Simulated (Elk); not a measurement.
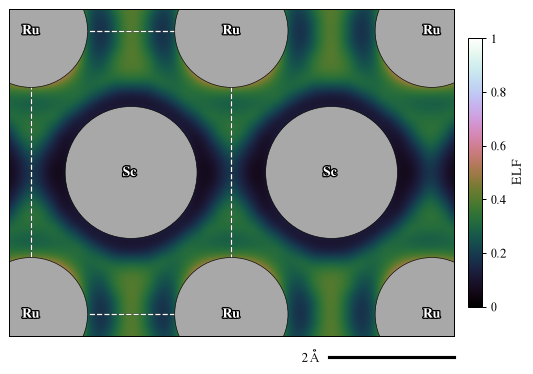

The picture shows: ScRu. ELF on the (011̄) plane of the conventional cell. Grey discs cover the atomic cores.

Space group Pm-3m.

All numbers below come from Elk, Kohn-Sham DFT of a periodic cell, PBE, APW+lo with extra local orbitals.

The calculation treats all electrons.

```cif
data_structure
_symmetry_space_group_name_H-M 'P 1'
_symmetry_Int_Tables_number 1
_cell_length_a 3.2030
_cell_length_b 3.2030
_cell_length_c 3.2030
_cell_angle_alpha 90.000
_cell_angle_beta 90.000
_cell_angle_gamma 90.000
_cell_volume 32.86
loop_
_atom_site_label
_atom_site_type_symbol
_atom_site_fract_x
_atom_site_fract_y
_atom_site_fract_z
_atom_site_occupancy
Ru1 Ru 0.00000 0.00000 0.00000 1
Sc1 Sc 0.50000 0.50000 0.50000 1
```

**What do the fields say about this system?**

- Atoms in the plane: Ru and Sc.
- Sc–Ru (2.77 Å): the ELF is about 0.25 at the midpoint (no shared electron pair shows on this line).

Timing: the PBE single point behind this (2 atoms in its input) took 18 s of wall time on 4 threads of Arm Neoverse V2. The command was `OMP_NUM_THREADS=4 elk`. The host was shared with other jobs, which can slow a run.
